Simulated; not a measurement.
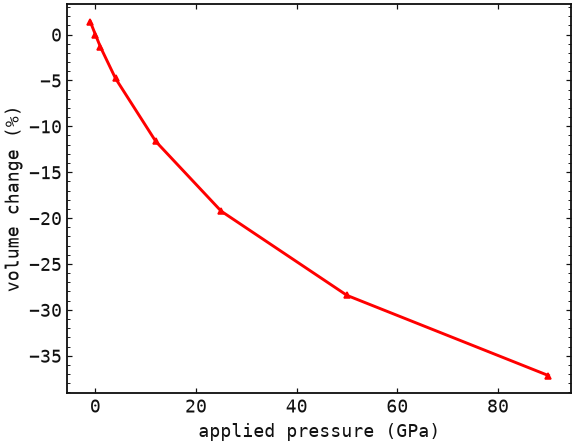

The plot gives the computed volume change against applied pressure for YHg, space group Pm-3m (No. 221).

Structure:
```
Y Hg
1.0
     3.70460    0.00000    0.00000
     0.00000    3.70460    0.00000
     0.00000    0.00000    3.70460
Y Hg
1 1
Direct
  0.50000 0.50000 0.50000
  0.00000 0.00000 0.00000
```

Calculation: volume, enthalpy and cell of a crystal along a series of hydrostatic pressures at zero temperature, keeping its symmetry; changes are against the given cell; the k mesh follows the cell and the gap; plane waves with PAW datasets, Γ-centred k mesh; energies extrapolated to zero smearing. Level: r2SCAN, no spin polarisation.

wave cutoff 500 eV; occupations Gaussian; k mesh at zero pressure 12×12×12; smearing width at zero pressure 0.1 eV.

From this curve and the settings, what does the calculation give for the change of a and enthalpy change at the same points?

The change of a falls from 0.46 % at applied pressure −1 GPa to −14.35 % at 90 GPa. The enthalpy change rises from −0.2 eV/atom at applied pressure −1 GPa to 10.8 eV/atom at 90 GPa.

```csv
applied pressure (GPa),change of a (%),enthalpy change (eV/atom)
-1,0.46,-0.2
0,0.00,0.0
1,-0.45,0.2
4,-1.62,0.6
12,-4.05,1.8
25,-6.88,3.5
50,-10.55,6.5
90,-14.35,10.8
```

Note: far from the equilibrium volume.

Cost: 8 timed runs behind this (inputs of 2 atoms) took 46 to 84 s of wall time each (median 77 s), on one thread of Arm Neoverse V1 (where recorded). Of these: r2SCAN cell relaxation, 46 s. Some hosts were shared with other jobs. The program was a development build.
